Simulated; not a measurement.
System: Hg.

The calculation's input:

```
crystal:
  lattice:
    - [3.3522127676, 0.0, 0.0]
    - [-1.6761063838, 2.9031014156, 0.0]
    - [0.0, 0.0, 5.2861752897]
  atoms:
    - { symbol: Hg, position: [0.6666666667, 0.3333333333, 0.75] }
    - { symbol: Hg, position: [0.3333333333, 0.6666666667, 0.25] }
basis:
  ecutwfc: 420
kpoints:
  mp_grid: { grid: [15, 15, 8] }
hamiltonian:
  xc: pbe
  dispersion: d3bj
scf:
  occupations: { method: gaussian, width: 0.1 }
output:
  forces: true
  stress: true
  eigenvalues: true
  write_density: true
  write_potential: true
  elf: true
  volumetric_format: npy
relax:
  adjacent_minimum: "off"
  f_tol: 0.005
  max_steps: 80
  cell: { stress_tol: 0.05 }
```

Launched as:

```sh
dft run input.yaml --threads 1 --pin off --max-ram 2560MiB --backend cpu --events-out ev --progress --plain --runs-dir out
```

Below, planes, directions and counts refer to the conventional cell (a = 3.35 Å, b = 3.35 Å, c = 5.29 Å, α = 90.00°, β = 90.00°, γ = 120.00°).

The fields are those of the relaxed geometry.

Space group P6₃/mmc; a structure from a database of computed crystals, not necessarily the ambient phase.

Method: DFT PBE+D3(BJ), scalar-relativistic, plane waves, PAW.

**Predict the valence pseudo-density and electron localisation function between the atoms.**

Hg–Hg (3.28 Å): the density is about 0.14 e/Å³ at the midpoint; the ELF is about 0.15 at the midpoint: no localised pair shows between them.

**Does the calculation give a band gap?**

It has no gap at the Fermi level at this level of theory.

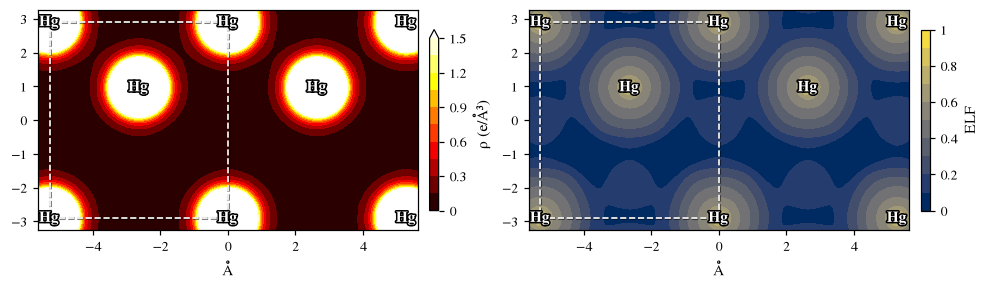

Computed valence pseudo-density and electron localisation function on the (110) plane of the conventional cell, in this order. 

The density is the valence pseudo-density of a PAW calculation; it isn't the true density close to the nuclei.

Timing: a run of the PBE+D3(BJ) cell relaxation behind this (2 atoms in its input) took 15 s (wall time) on one thread of Arm Neoverse V1. The host was shared, and the program was a development build.
